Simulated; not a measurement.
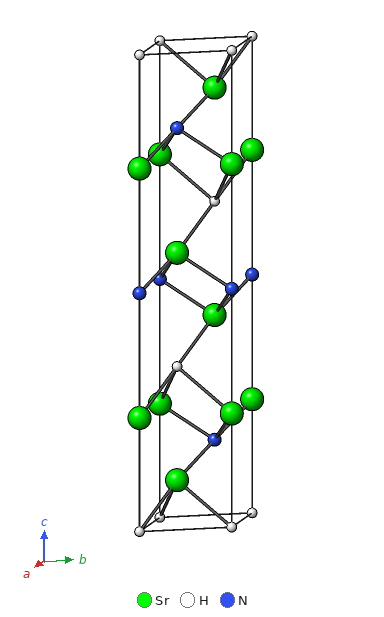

View slightly off an axis, drawn as a ball-and-stick model. The conventional unit cell is outlined; an atom on or near a face, edge or corner is repeated at each equivalent position.

The box has a = 3.81 Å, b = 3.81 Å, c = 18.93 Å, α = 90.00°, β = 90.00°, γ = 120.00°.

> Formula?

Sr2HN. The cell holds 6 Sr, 3 H, 3 N, counting shared atoms by their share.

> State the lattice type.

Rhombohedral (trigonal R) lattice; the crystal system is trigonal.

> Space group?

R-3m (No. 166), with Sr on 6c, H on 3a and N on 3b.

> Does the bonding give isolated units, chains, sheets or a framework?

The bonds build a three-dimensional framework.

The cell started as a structure listed in the Materials Project. Earlier steps of the study may have refined or changed the cell and positions. It was the input of a calculation with the program.

The r2SCAN dynamics run behind this (4 atoms in its input) took 3.6 min (wall time) on 4 threads of Arm Neoverse N1, with a peak memory of 0.63 GiB. The host was shared with other jobs. The program was a development build.
